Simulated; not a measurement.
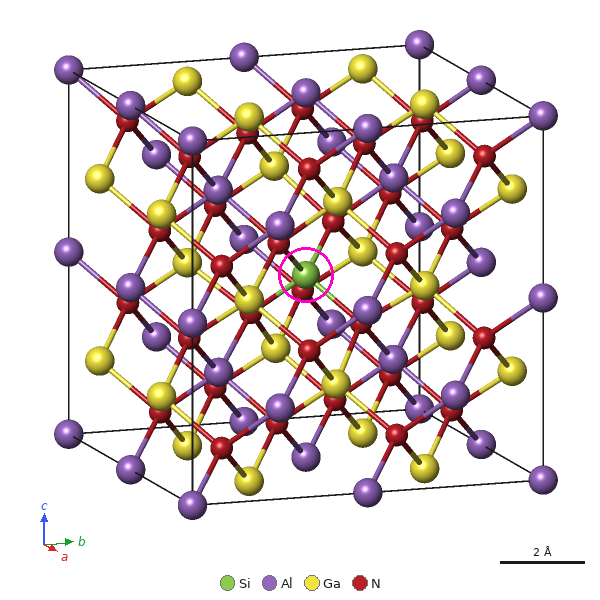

Ball-and-stick representation of a periodic structure, projected slightly off an axis. The supercell is drawn as a box. The host is AlGaN2, in a cell of 64 sites, and the cell carries a charge of +1. A ring marks the defect's site.

Q: Identify the point defect.

A: Silicon on an aluminium site (a substitutional impurity). It is bonded to four N in a tetrahedral arrangement at about 1.8 Å.

The atoms were relaxed in the host's cell with the program, DFT PBE, scalar-relativistic, plane waves, PAW.

Cost: the PBE relaxation behind this (64 atoms in its input) took 21 s (wall time) on 4 threads of Intel Xeon at 2.7 GHz, with a peak memory of 0.96 GiB. The machine was shared, and the program was a development build.
